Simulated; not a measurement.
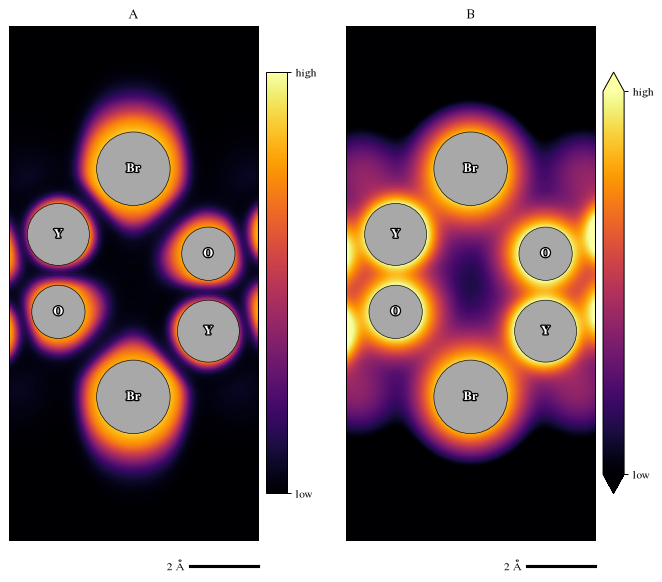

YBrO (slab): 2 fields on the (110) plane of the calculation cell, a cut from vacuum to vacuum, with unlabelled colour scales. Grey discs cover the atomic cores.

Computed with DFT PBE+D3(BJ), scalar-relativistic, plane waves, PAW.

```yaml
crystal:
  lattice:
    - [3.81802, 0.00000, 0.00000]
    - [-1.90901, 3.30650, 0.00000]
    - [0.00000, 0.00000, 30.91344]
  atoms:
    - { symbol: Br, position: [0.66667, 0.33333, 0.14557] }
    - { symbol: Y, position: [0.00000, 0.00000, 0.20806] }
    - { symbol: O, position: [0.33333, 0.66667, 0.22641] }
    - { symbol: O, position: [0.00000, 0.00000, 0.28168] }
    - { symbol: Y, position: [0.33333, 0.66667, 0.30003] }
    - { symbol: Br, position: [0.66667, 0.33333, 0.36252] }
```

Question: Which field does each panel show? The fields are: electron localisation function and valence pseudo-density.

Answer: Panel A: electron localisation function. Panel B: valence pseudo-density. From the grid: Y–O (2.28 Å): ρ at the midpoint is about 0.44 e/Å³; the ELF peaks at about 0.85 in the valence shell of O, 0.6 Å from its nucleus, and drops to about 0.15 between the two atoms (a closed-shell, largely ionic contact). Y–Br (2.93 Å): the density is about 0.23 e/Å³ at the midpoint; the ELF is about 0.30 at the midpoint and 0.10 at its lowest between the atoms: an ionic contact with no shared pair.

Cost: the PBE+D3(BJ) single point behind this (6 atoms in its input) took 6.9 s (wall time) on one thread of AMD EPYC 9R45 (Zen 5), with a peak memory of 0.58 GiB. Command: `dft run input.yaml --threads 1 --pin off --max-ram 3072MiB --backend cpu --events-out ev --progress --plain --runs-dir out`. The host was shared, and the program was a development build.
